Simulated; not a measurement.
GaCu$_{3}$. A set of calculations on one system.

Space group Pm-3m. The cell comes from a database of computed structures, not from a measurement.

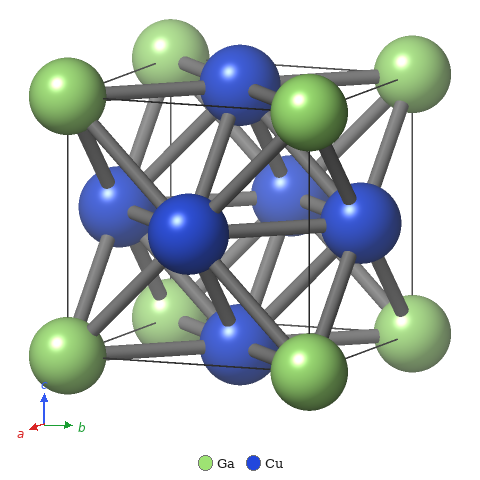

The conventional cell.

```xyz
4
Lattice="3.6454 0.0000 0.0000 0.0000 3.6454 0.0000 0.0000 0.0000 3.6454" Properties=species:S:1:pos:R:3 pbc="T T T"
Ga    0.0000    0.0000    0.0000
Cu    1.8227    0.0000    1.8227
Cu    1.8227    1.8227    0.0000
Cu    0.0000    1.8227    1.8227
```

Computed with DFT PBEsol, scalar-relativistic, plane waves, PAW.

Core electrons are frozen (PAW), so the maps are meaningful between the atoms, not at the nuclei.

Part 1: Bonding charge

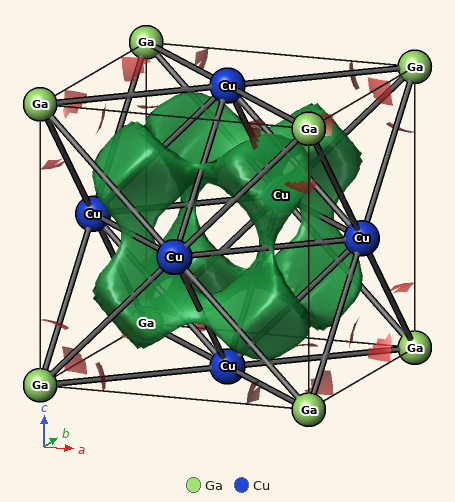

Density of the crystal less the sum of free-atom densities: green surfaces at +0.04 and red ones at −0.04 e/Å³, in the conventional cell seen slightly off an axis (the regions close to the nuclei are left out). Cores are masked to 0.8 Å (Ga) and 0.9 Å (Cu).

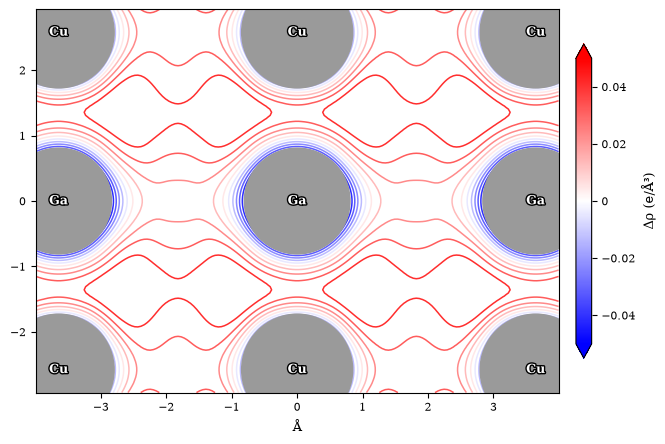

Second picture: a map on the (110) plane of the conventional cell, with grey discs over the atomic cores.

Where does charge go when the atoms form this crystal?

Answer. Cu–Cu (2.58 Å): Δρ is +0.04 e/Å³ at the midpoint (this contact isn't in the plane drawn). Cu–Ga (2.58 Å): Δρ is +0.04 e/Å³ at the midpoint. Over the whole cell, outside the masked cores, the largest gain, 0.05 e/Å³, lies 1.6 Å from a gallium nucleus and 1.6 Å from a copper one, and the largest loss lies at the edge of the masked core of Ga. In all about 0.25 e an atom is rearranged against the free atoms.

Part 2: Taking out a sublattice

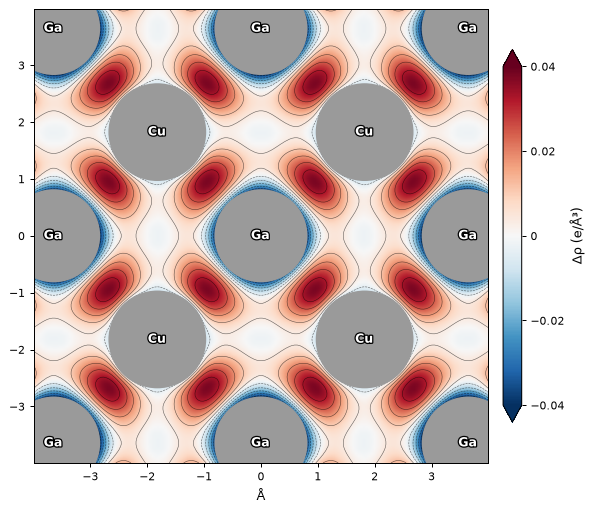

Density of the crystal less the densities of its Cu sublattice and of the rest (Ga), each computed alone with the atoms in place (the rest without spin, the Cu sublattice with): a map on the (100) plane of the conventional cell, with grey discs over the atomic cores. Cores are masked to 0.8 Å (Ga) and 0.9 Å (Cu).

What does the difference density show?

Answer. Over the whole cell, outside the masked cores, the largest gain, 0.04 e/Å³, lies 1.3 Å from a gallium nucleus and 1.3 Å from a copper one, and the largest loss lies at the edge of the masked core of Ga.
- About 0.1 e is rearranged for each Cu atom.
- By Bader's partition Cu carries −0.10 e, so little net charge passes. Among metals such charges hang on how the charge between the atoms is shared out.

How much energy binds the Cu sublattice to the rest, with both frozen?

Answer. E(crystal) − E(Cu sublattice) − E(rest) is −1.1 eV for each Cu atom (negative: bound). The references are the frozen sublattices, not the elements, so this isn't a formation energy. A moment in a sublattice run without spin would make it less negative.

Part 3: Change of volume

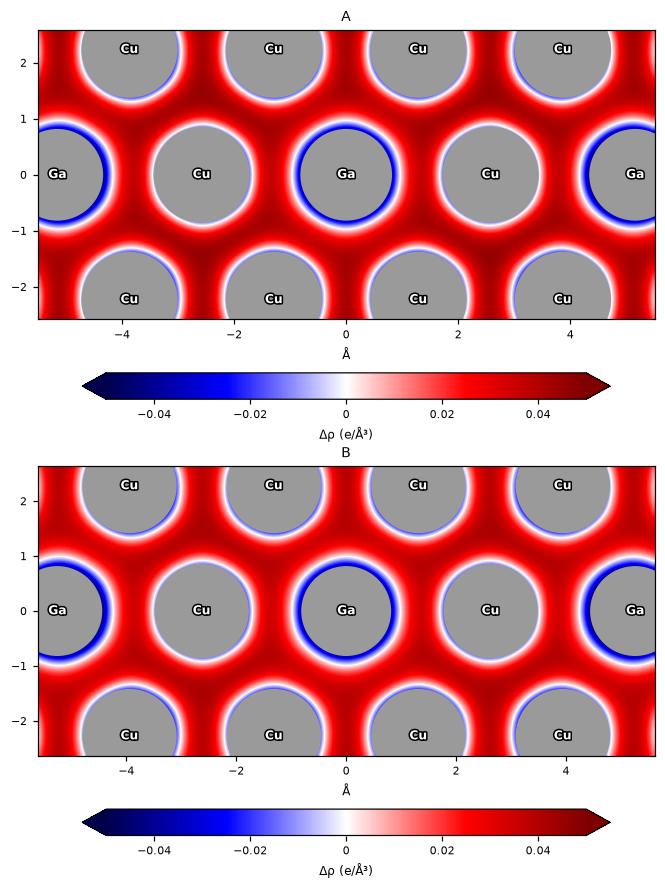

GaCu$_{3}$: deformation density on the (111) plane of the conventional cell at two volumes, with the same fractional coordinates and one colour scale. Grey discs cover the cores. Panel B has 106 % of the volume of panel A.

How do bonds, bonding charge and pressure respond to this change of volume?

Answer. From A to B, Cu–Cu goes from 2.58 to 2.63 Å, and Δρ at its midpoint from +0.042 to +0.038 e/Å³.
- From A to B, Cu–Ga goes from 2.58 to 2.63 Å, and Δρ at its midpoint from +0.04 to +0.03 e/Å³.
- The pressure is −1.3 GPa in A and −8.6 GPa in B.
- The rearranged charge is 0.25 e an atom in A and 0.25 e in B.

Part 4: Putting it together

The two pressures give a mean stiffness −ΔP/Δln V of about 127 GPa over this range, with the atoms held at their fractional positions.

Run times: 52 s (base cell), 6.6 s (the rest), 62 s (sublattice Cu) and 50 s (scaled cell), on 1 thread of Arm Neoverse N1 (shared host).
